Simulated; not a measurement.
# GeSe: what the fields show

The calculation's input:

```
crystal:
  lattice:
    - [0.012692, 2.8613, 2.853922]
    - [2.785146, 0.037263, 2.829351]
    - [2.781056, 2.832639, 0.041353]
  atoms:
    - { symbol: Se, position: [0.5, 0.5, 0.5] }
    - { symbol: Ge, position: [0.0, 0.0, 0.0] }
hamiltonian:
  xc: r2scan
  pseudopotentials: { kind: paw, core: small }
  dispersion: rvv10
kpoints:
  mp_grid: { grid: [6, 6, 6] }
scf:
  occupations: { method: cold, width: 0.05 }
output:
  forces: true
  stress: true
  eigenvalues: true
  write_density: true
  write_potential: true
  elf: true
  volumetric_format: npy
```

Launched as:

```sh
dft run input.yaml --threads 1 --pin off --max-ram 2560MiB --backend cpu --events-out ev --progress --plain --runs-dir out
```

Below, planes, directions and counts refer to the standardised cell (a = 6.85 Å, b = 3.95 Å, c = 4.04 Å, α = 89.85°, β = 125.80°, γ = 90.18°).

Space group P-1; a structure from a database of computed crystals, not necessarily the ambient phase; changed on purpose from its base cell (cell strained at random at fixed volume).

Method: Kohn-Sham DFT of a periodic cell, r2SCAN with rVV10, built-in PAW small core.

The density is the valence pseudo-density of a PAW calculation; it isn't the true density close to the nuclei.

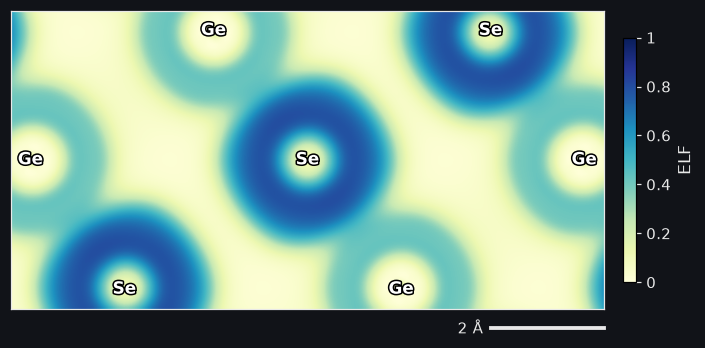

Figure 1. ELF on the (111) plane of the standardised cell.

**Interpret the plot.**

The section cuts through Se and Ge sites. Ge–Se (2.82 Å): the ELF is about 0.50 at the midpoint.

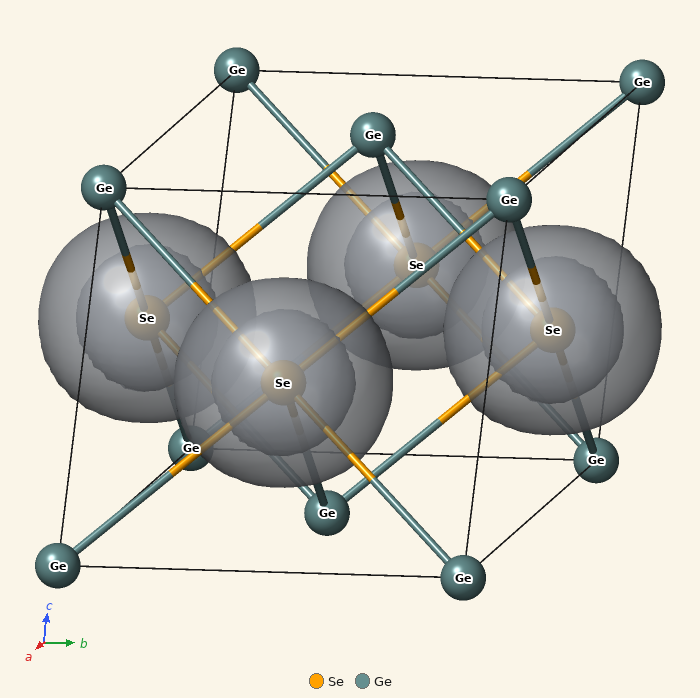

Figure 2. Isosurface of the electron localisation function at 0.75 (grey), seen slightly off an axis. Only the valence region is drawn (cores and ρ < 0.01 e/Å³ removed). Sticks mark near contacts.

**Describe the localisation domains.**

The surface consists of two regions wrapped around Se (the valence shell of each), counted in one cell of 4 atoms. Any copies at cell faces, edges or corners count once.


Ge–Se (2.78 Å): the ELF is about 0.50 at the midpoint.

Cost: the run behind this (2 atoms in its input) took 22 s of wall time on one thread of AMD EPYC 7B13 (Zen 3), with a peak memory of 0.73 GiB. The host was shared, so the time is rough. The program was a development build.
